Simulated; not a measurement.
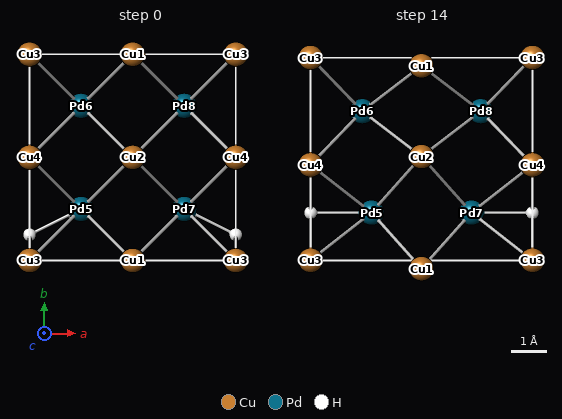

The structure of crystalline Cu4HPd4 (set up in Pmm2) (coarse preliminary run) before (left) and after (right) a relaxation, at one scale.

Style: ball-and-stick. Shown: the cell of the calculation, along the c axis.

Case: 1 H put on empty site 1 of 4 host cells, relaxed.

Theory: DFT PBE, scalar-relativistic, plane waves, PAW. Settings: plane-wave cutoff 420 eV; k-point mesh 4 × 4 × 6; occupations gaussian; smearing width 0.1 eV; no spin polarisation; cell and atoms relaxed; force threshold 0.0325 eV/Å; at most 70 steps.

Q: Summarise the run.

A: The energy falls by 0.203 eV per cell of the calculation in 11 accepted moves (14 points after the start). Largest force component: 0.98 eV/Å at the start, 0.0012 eV/Å at the end. The pressure goes from 5.84 to 0.05 GPa. The line search rejected the trial steps at points 9, 11 of the run, counted from 0. The SCF was repeated once at an unchanged geometry on a basis and grid sized afresh for the cell, which shifted the energy by 3.3 meV per cell of the calculation at most. The H atom moves most relative to the cell: 0.65 Å along +b. Largest moves by element: H 0.65 Å, Cu 0.24 Å, Pd 0.18 Å. The drawn cell changes as follows: a 6.029 → 6.488 Å (+7.6 %), b 6.029 → 5.929 Å (−1.7 %), c 3.014 → 2.918 Å (−3.2 %); the volume changes by +2.4 %. Some distances before and after: Cu–H 2.717 → 2.022 Å, Cu–H 1.685 → 2.016 Å, H–Pd 1.685 → 1.784 Å, Cu–Pd 2.610 → 2.694 Å. Bond angles that change, for instance: Pd–H–Pd 126.9° → 179.7°, Cu–H–Cu 126.9° → 92.7°, Cu–H–Pd 101.5° → 90.1°. The space group (tolerance 0.01 Å) goes from Pmm2 (No. 25) to Pmmm (No. 47). Cost: 5.5 min on 2 threads of Intel(R) Xeon(R) Platinum 8488C (Sapphire Rapids) (shared host), peak memory 0.76 GiB.
